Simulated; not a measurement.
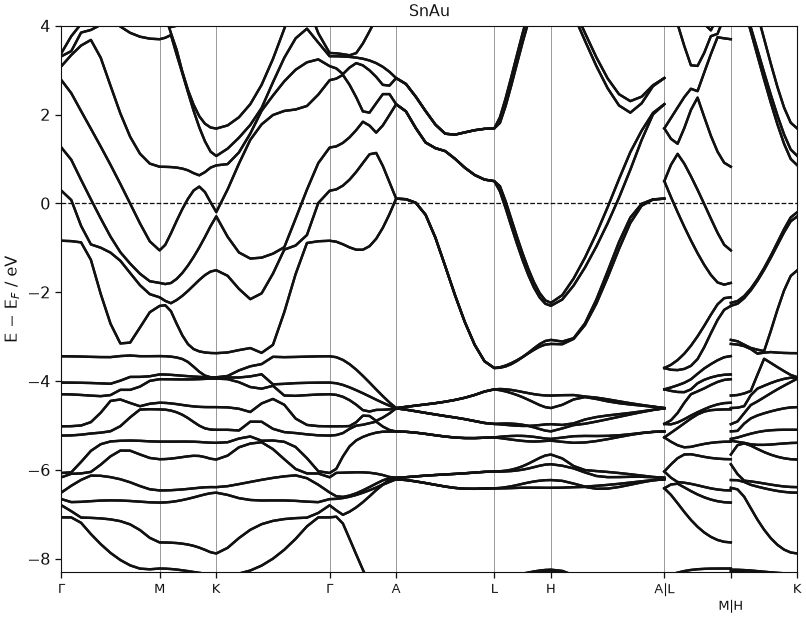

Band structure of SnAu, space group P6_3/mmc (No. 194), 4 atoms in the cell, SnAu type. DFT PBE, spin-orbit coupling, plane waves, PAW, 8×8×6 k mesh, 420 eV cutoff. Energies are counted from the Fermi level.

A metal: 8 spinor bands cross the Fermi level along this path (the two partners of a degenerate pair count as two). Bands cross the Fermi level on Γ–M, M–K, K–Γ, Γ–A, A–L, L–H, H–A and L–M, and not on H–K. At K the nearest levels lie 0.20 eV below and 0.86 eV above the Fermi level.

The cell is at 6 GPa in this functional.

Timing: a run of the PBE single point with spin-orbit coupling behind this needed 26 s on 8 threads of Intel Xeon Gold 6455B (Sapphire Rapids). Shared host; development build.
